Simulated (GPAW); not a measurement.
# ZnO (zincite) (P6_3mc) in GPAW: convergence with bands over the usual count

Aim: find how far bands over the usual count must go before the results for ZnO (zincite) settle, at r2SCAN. This setting moves, with any that are tied to it; all else stays.

Everything below comes from runs of GPAW 26.7.0. Logs are shortened: lines on timing, memory, paths and dates and some standing lists are left out, and cuts for length are marked. The log counts tension as positive stress, the text compression.

**1. The crystal as given**

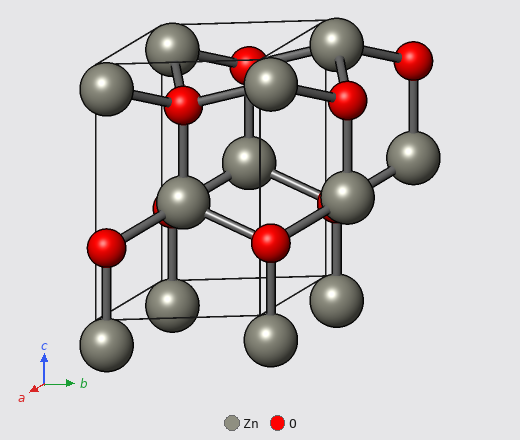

The structure, seen slightly off an axis (zinc grey, oxygen red).

**2. With bands over the usual count 0.72**

run.py

```python
from ase import Atoms
from ase.dft.bandgap import bandgap
from ase.io import write
from ase.units import GPa
from gpaw import GPAW, PW

atoms = Atoms(['Zn', 'Zn', 'O', 'O'],
              cell=[[3.249308, 0.0, 0.0],
                    [-1.624654, 2.8139832727, 0.0],
                    [0.0, 0.0, 5.205709]],
              scaled_positions=[[0.6666666667, 0.3333333333, 0.0],
                                [0.3333333333, 0.6666666667, 0.5],
                                [0.3333333333, 0.6666666667, 0.87901],
                                [0.6666666667, 0.3333333333, 0.37901]],
              pbc=True)

calc = GPAW(mode=PW(800),
            xc='MGGA_X_R2SCAN+MGGA_C_R2SCAN',
            kpts={'size': (6, 6, 3), 'gamma': True},
            occupations={'name': 'fermi-dirac', 'width': 0.05},
            nbands=22,
            convergence={'density': 1e-05, 'energy': 1e-05},
            maxiter=100,
            txt='gpaw.txt')
atoms.calc = calc
energy = atoms.get_potential_energy()
forces = atoms.get_forces()
stress = atoms.get_stress()
calc.write('gs.gpw')
write('result.traj', atoms)
print(f'Energy: {energy:.6f} eV')
print('Forces (eV/A):')
print(forces.round(4))
print('Stress (GPa):', (stress / GPa).round(3))
print('Fermi level:', round(calc.get_fermi_level(), 4), 'eV')
print(f'Gap: {bandgap(calc)[0]:.4f} eV, direct: {bandgap(calc, direct=True)[0]:.4f} eV')
```

Potentials or basis: GPAW PAW data sets (gpaw-data 1.2.1), pw.

On the command line:

```bash
$ OMP_NUM_THREADS=1 python run.py
```

It took 54 s on 1 thread of Arm Neoverse V2, shared host; peak memory 0.27 GiB.

Results:

```
Free energy            : -34.6757 eV
Pressure               : -1.7 GPa
Largest force          : 0.070 eV/Å
Band gap on the k mesh : 1.24 eV, direct
```

**3. With bands over the usual count 0.8**

run.py, as its differences from that of step 2:

```diff
@@ -20,3 +20,3 @@
             occupations={'name': 'fermi-dirac', 'width': 0.05},
-            nbands=22,
+            nbands=25,
             convergence={'density': 1e-05, 'energy': 1e-05},
```

Potentials or basis: GPAW PAW data sets (gpaw-data 1.2.1), pw.

On the command line:

```bash
$ OMP_NUM_THREADS=1 python run.py
```

Wall time 59 s (1 thread of Arm Neoverse V2, shared host); peak memory 0.28 GiB.

The run converged. Its results:

```yaml
Free_energy: -34.6757 eV
Pressure: -1.7 GPa
Largest_force: 0.070 eV/Å
Band_gap_on_the_k_mesh: 1.24 eV, direct
```

**4. With bands over the usual count 0.9**

run.py, as its differences from that of step 3:

```diff
@@ -20,3 +20,3 @@
             occupations={'name': 'fermi-dirac', 'width': 0.05},
-            nbands=25,
+            nbands=28,
             convergence={'density': 1e-05, 'energy': 1e-05},
```

On the command line:

```bash
$ OMP_NUM_THREADS=1 python run.py
```

Run time: 66 s. Hardware: 1 thread of Arm Neoverse V2, shared host; peak memory 0.28 GiB.

It converged, with:

| Item | Value |
| --- | --- |
| Free energy | -34.6757 eV |
| Pressure | -1.7 GPa |
| Largest force | 0.070 eV/Å |
| Band gap on the k mesh | 1.24 eV, direct |

**5. With bands over the usual count 1**

run.py, as its differences from that of step 4:

```diff
@@ -20,3 +20,3 @@
             occupations={'name': 'fermi-dirac', 'width': 0.05},
-            nbands=28,
+            nbands=31,
             convergence={'density': 1e-05, 'energy': 1e-05},
```

On the command line:

```bash
$ OMP_NUM_THREADS=1 python run.py
```

Run time: 76 s. Hardware: 1 thread of Arm Neoverse V2, shared host; peak memory 0.28 GiB.

Results (log left out):

```
Free energy            : -34.6757 eV
Pressure               : -1.7 GPa
Largest force          : 0.070 eV/Å
Band gap on the k mesh : 1.24 eV, direct
```

**6. With bands over the usual count 1.3**

run.py, as its differences from that of step 5:

```diff
@@ -20,3 +20,3 @@
             occupations={'name': 'fermi-dirac', 'width': 0.05},
-            nbands=31,
+            nbands=40,
             convergence={'density': 1e-05, 'energy': 1e-05},
```

Potentials or basis: GPAW PAW data sets (gpaw-data 1.2.1), pw.

On the command line:

```bash
$ OMP_NUM_THREADS=1 python run.py
```

Wall time 1.8 min (1 thread of Arm Neoverse V2, shared host); peak memory 0.29 GiB.

The run converged. Its results:

```yaml
Free_energy: -34.6757 eV
Pressure: -1.7 GPa
Largest_force: 0.070 eV/Å
Band_gap_on_the_k_mesh: 1.24 eV, direct
```

**7. With bands over the usual count 1.7**

run.py, as its differences from that of step 6:

```diff
@@ -20,3 +20,3 @@
             occupations={'name': 'fermi-dirac', 'width': 0.05},
-            nbands=40,
+            nbands=52,
             convergence={'density': 1e-05, 'energy': 1e-05},
```

On the command line:

```bash
$ OMP_NUM_THREADS=1 python run.py
```

Run time: 2.2 min. Hardware: 1 thread of Arm Neoverse V2, shared host; peak memory 0.29 GiB.

Results (log left out):

```
Free energy            : -34.6757 eV
Pressure               : -1.7 GPa
Largest force          : 0.070 eV/Å
Band gap on the k mesh : 1.24 eV, direct
```

**8. With bands over the usual count 2.5**

run.py, as its differences from that of step 7:

```diff
@@ -20,3 +20,3 @@
             occupations={'name': 'fermi-dirac', 'width': 0.05},
-            nbands=52,
+            nbands=77,
             convergence={'density': 1e-05, 'energy': 1e-05},
```

Potentials or basis: GPAW PAW data sets (gpaw-data 1.2.1), pw.

On the command line:

```bash
$ OMP_NUM_THREADS=1 python run.py
```

gpaw.txt:

```text
__  _  _
 | _ |_)|_||  |
 |__||  | ||/\| - 26.7.0

Input parameters:
  mode=PW(ecut=800.0),
  convergence={'density': 1e-05, 'energy': 1e-05},
  kpts=MonkhorstPack(size=(6, 6, 3), gamma=True),
  maxiter=100,
  nbands=77,
  occupations=Occupations(name='fermi-dirac', width=0.05),
  xc=XC(name='MGGA_X_R2SCAN+MGGA_C_R2SCAN')

Diagonalizing LCAO Hamiltonian
Converting LCAO to pw mode

        O

        Zn

           O

           Zn

Atoms  # Å, Bohr magnetons
|   | symbol |         x |        y |        z |    initial magnetic moments |
|---|--------|-----------|----------|----------|-----------------------------|
| 0 |     Zn |  1.624654 | 0.937994 | 0.000000 | ( 0.0000,  0.0000,  0.0000) |
| 1 |     Zn | -0.000000 | 1.875989 | 2.602854 | ( 0.0000,  0.0000,  0.0000) |
| 2 |      O | -0.000000 | 1.875989 | 4.575870 | ( 0.0000,  0.0000,  0.0000) |
| 3 |      O |  1.624654 | 0.937994 | 1.973016 | ( 0.0000,  0.0000,  0.0000) |

Unit cell  # Å
| periodic |         x |        y |        z |  lengths |     angles |
|----------|-----------|----------|----------|----------|------------|
|      yes |  3.249308 | 0.000000 | 0.000000 | 3.249308 |  90.000000 |
|      yes | -1.624654 | 2.813983 | 0.000000 | 3.249308 |  90.000000 |
|      yes |  0.000000 | 0.000000 | 5.205709 | 5.205709 | 120.000000 |

Number of symmetries: 6
Symmetry operations  # r_c * U_cc + t_c -> r_c
|   | kind |            matrix            |
|---|------|------------------------------|
| 0 |  σ   |  1, 1, 0,  0,-1, 0,  0, 0, 1 |
| 1 |  E   |  1, 0, 0,  0, 1, 0,  0, 0, 1 |
| 2 |  C3  |  0, 1, 0, -1,-1, 0,  0, 0, 1 |
| 3 |  σ   |  0,-1, 0, -1, 0, 0,  0, 0, 1 |
| 4 |  σ   | -1, 0, 0,  1, 1, 0,  0, 0, 1 |
| 5 |  C3  | -1,-1, 0,  1, 0, 0,  0, 0, 1 |

BZ-sampling:
  Number of BZ points: 108
  Number of IBZ points: 17

  Monkhorst-Pack size: [6, 6, 3]
  Monkhorst-Pack shift: [0.08333333333333333, 0.08333333333333333, 0.0]

K-points  # in reciprocal-cell coordinates
|     |                                coordinates |     weight |
|-----|--------------------------------------------|------------|
|   0 | (  0.00000000,   0.00000000,   0.00000000) | 0.00925926 |
|   1 | (  0.00000000,   0.00000000,   0.33333333) | 0.01851852 |
|   2 | (  0.16666667,   0.00000000,  -0.33333333) | 0.05555556 |
|   3 | (  0.16666667,   0.00000000,   0.00000000) | 0.05555556 |
|   4 | (  0.16666667,   0.00000000,   0.33333333) | 0.05555556 |
|   5 | (  0.33333333,  -0.16666667,   0.00000000) | 0.05555556 |
|   6 | (  0.33333333,  -0.16666667,   0.33333333) | 0.11111111 |
|   7 | (  0.33333333,   0.00000000,  -0.33333333) | 0.05555556 |
|   8 | (  0.33333333,   0.00000000,   0.00000000) | 0.05555556 |
|   9 | (  0.33333333,   0.00000000,   0.33333333) | 0.05555556 |
| ... |                                            |            |
|  16 | (  0.50000000,   0.50000000,   0.33333333) | 0.05555556 |

Plane wave coefficients: 2461
Cutoff: 800.0 eV

Spin-components: 1 (collinear spins)
Bands:           77
Projectors:      22
Spin-degeneracy: 2
Datatype:        complex128

Parallelization:
  kpt:    1
  domain: 1
  band:   1

Density:
  Valence electrons: 36.0
  Components: 1
  Grid points: [24 24 35]
  Charge: 0.0  # |e|

Potential:
  Grid points: [24 24 35]

species:
  Zn:
    name:    Zinc
    Z:       30.0
    valence: 12
    core:    18
    charge:  0.0  # [|e|]
    compensation charges:
      type: gauss
      rc: 0.37  # [Å]
      lmax: 2
    cutoffs:
      filter: 2.14  # [Å]
      core: 2.28  # [Å]
    projectors
    | kind |    occ | energy [eV] | rcut [Å] |
    |------|--------|-------------|----------|
    |   4s |  2.000 |      -5.977 |    1.286 |
    |   4p |  0.000 |      -1.117 |    1.270 |
    |   3d | 10.000 |     -10.142 |    1.180 |
    |    s |        |      21.234 |    1.286 |
    |    p |        |      26.095 |    1.270 |
    |    d |        |      17.070 |    1.180 |

    Using partial waves for Zn as LCAO basis

  O:
    name:    Oxygen
    Z:       8.0
    valence: 6
    core:    2
    charge:  0.0  # [|e|]
    compensation charges:
      type: gauss
      rc: 0.21  # [Å]
      lmax: 2
    cutoffs:
      filter: 1.17  # [Å]
      core: 0.83  # [Å]
    projectors
    | kind |    occ | energy [eV] | rcut [Å] |
    |------|--------|-------------|----------|
    |   2s |  2.000 |     -23.961 |    0.688 |
    |   2p |  4.000 |      -9.029 |    0.598 |
    |    s |        |       3.251 |    0.688 |
    |    p |        |      18.182 |    0.598 |
    |    d |        |       0.000 |    0.619 |

    Using partial waves for O as LCAO basis

Reference energy: -101804.357908  # eV

eigensolver:
  PPCG
  Converge bands: occupied
  niter=2

density mixing:
  MSR1-Mixer
  Pratt-step length: 0.05
  Maximum mixing coefficient: 0.75
  Old densities: 10
  SVD Regularization: 0.005
  Good broyden scale: 1.0
  Trust region scale: 1.0
  Backstep threshold: 4.0
  History deletion threshold: 6.0
  Fourier metric: weight=20.0, sigma=0.015

occupation numbers:
  Fermi-Dirac:
    width: 0.0500  # eV

poisson solver:
  ecut: 6400.0  # eV

xc functional:
  name: MGGA_X_R2SCAN+MGGA_C_R2SCAN with 2 nearest neighbor stencil

convergence criteria:
[... 6 lines left out ...]
|iter     | |      energy | eigst |  dens |
|---------|-|-------------|-------|-------|
|iter:   1| |  -43.813882 | +1.20 |       |
|iter:   2| |  -36.324051 | -0.39 | -0.98 |
|iter:   3| |  -34.704370 | -1.38 | -1.02 |
|iter:   4| |  -34.658849 | -2.52 | -1.61 |
|iter:   5| |  -34.669959 | -3.25 | -1.85 |
|iter:   6| |  -34.675691 | -3.07 | -2.25 |
|iter:   7| |  -34.675711 | -5.55 | -3.20 |
|iter:   8| |  -34.675742c| -5.51 | -3.37 |
|iter:   9| |  -34.675747c| -6.57 | -3.83 |
|iter:  10| |  -34.675747c| -7.83c| -4.80 |
|iter:  11| |  -34.675747c| -7.97c| -5.25c|

Converged in 11 steps
Energy contributions relative to reference atoms: (reference = -101804.357908)

Energy contributions:
  Kinetic:          65.667316
  Coulomb:         -57.427207
  Zero:              0.261738
  External:          0.000000
  Xc:              -43.177594
  Entropy:          -0.000000
  Spinorbit:         0.000000
  ----------------------------
  Free energy:     -34.675747
  Extrapolated:    -34.675747

dipole moment: (0.000010, -0.000005, -8.190859)  # |e|*Ang

Fermi level: 4.218
Eigenvalues  # (at kpt = [0.000, 0.000, 0.000])
| band index |      eig [eV] | occ [0-2] |
|------------|---------------|-----------|
|          0 |       -15.484 |     2.000 |
|        ... |               |           |
|         10 |        -0.734 |     2.000 |
|         11 |        -0.734 |     2.000 |
|         12 |        -0.483 |     2.000 |
|         13 |         2.746 |     2.000 |
|         14 |         2.747 |     2.000 |
|         15 |         3.502 |     2.000 |
[... 8 lines left out ...]
|         24 |        18.605 |     0.000 |
|         25 |        18.605 |     0.000 |
|        ... |               |           |
|         76 |        68.771 |     0.000 |

Gap: 1.236 eV
Transition (v -> c):
  (s=0, k=0, n=17, [0.00, 0.00, 0.00]) -> (s=0, k=0, n=18, [0.00, 0.00, 0.00])
No difference between direct/indirect transitions

Forces  # eV/Ang
|        x |        y |        z |
|----------|----------|----------|
| -0.00000 |  0.00000 | -0.06849 |  # Zn   0
|  0.00000 |  0.00000 | -0.06815 |  # Zn   1
| -0.00000 |  0.00000 |  0.07013 |  # O    2
|  0.00000 | -0.00000 |  0.06743 |  # O    3

Stress tensor  # eV/Ang^3
|        x |         y |        z |
|----------|-----------|----------|
| 0.013803 | -0.000000 | 0.000000 |
| 0.000000 |  0.013803 | 0.000000 |
| 0.000000 |  0.000000 | 0.003623 |

# Writing to gs.gpw (mode='')
```

It took 3.3 min on 1 thread of Arm Neoverse V2, shared host; peak memory 0.31 GiB.

Results:

* Free energy: -34.6757 eV
* Pressure: -1.7 GPa
* Largest force: 0.070 eV/Å
* Band gap on the k mesh: 1.24 eV, direct

**9. The series at a glance**

| bands over the usual count | energy less the tightest run, at zero smearing (meV/atom) | SCF cycles | CPU time (s) | peak memory (GiB) |
| --- | --- | --- | --- | --- |
| 0.72 | 0.00 | 11 | 54 | 0.27 |
| 0.8 | 0.00 | 11 | 59 | 0.28 |
| 0.9 | 0.00 | 11 | 66 | 0.28 |
| 1 | 0.00 | 11 | 76 | 0.28 |
| 1.3 | 0.00 | 11 | 110 | 0.29 |
| 1.7 | 0.00 | 11 | 130 | 0.29 |
| 2.5 | 0.00 | 11 | 200 | 0.31 |

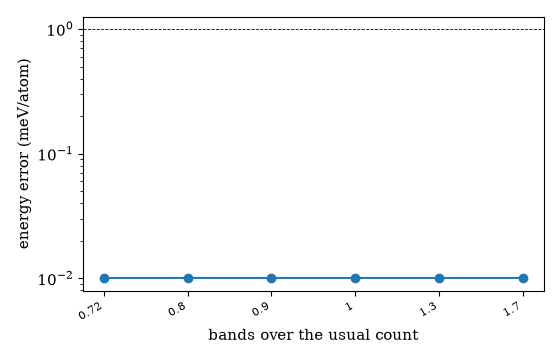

Size of the energy error against the tightest run, which is left out; errors under 0.01 meV/atom are drawn at 0.01, and the dashed line marks 1 meV/atom.

Against the tightest run, the energy stays within 1 meV/atom from 0.72 on. The tightest run that finished is the yardstick and may itself not be fully converged.

Caveats: the PAW data sets were made with another functional, which shifts forces and pressure a little.
